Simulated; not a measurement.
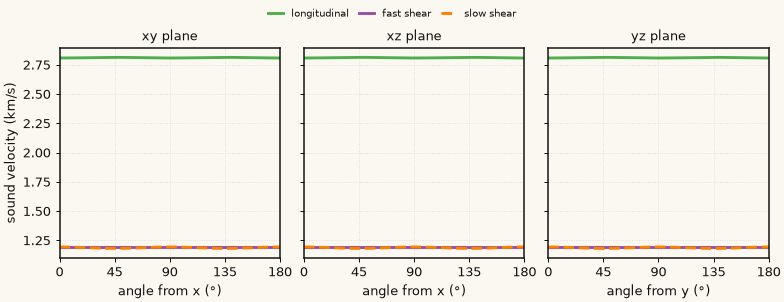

The figure shows the sound velocities against the direction of travel in the xy, xz and yz planes, from the elastic constants and the density for AgBr, space group Fm-3m (No. 225).

The given structure:
```
CELL_PARAMETERS angstrom
0.00000 2.87015 2.87015
2.87015 0.00000 2.87015
2.87015 2.87015 0.00000
ATOMIC_POSITIONS crystal
Ag 0.00000 0.00000 0.00000
Br 0.50000 0.50000 0.50000
```

Method: plane-wave DFT, no spin polarisation; elastic constants in Voigt order on the axes of the given cell. Level: LDA.

```
         setting            value
          k mesh            6×6×6
     occupations            fixed
      potentials       built-in PAW
     wave cutoff           420 eV
  density cutoff          1680 eV
program settings  xc grid level 1
```

Question: How fast does sound travel along the Cartesian axes?

Answer: Along x the longitudinal wave runs at 2.81 km/s and the transverse ones at 1.19 and 1.19 km/s, the same along y and z; along x + y they run at 2.81, 1.19 and 1.18 km/s (density 6.59 g/cm³).

Note: cell stressed by over 3 GPa.

Cost: the LDA elastic-constant run behind this (2 atoms in its input) took 4.5 s of wall time on 2 threads of Intel Xeon Platinum 8259CL (Skylake/Cascade Lake), with a peak memory of 0.39 GiB. The host was shared, and the program was a development build.
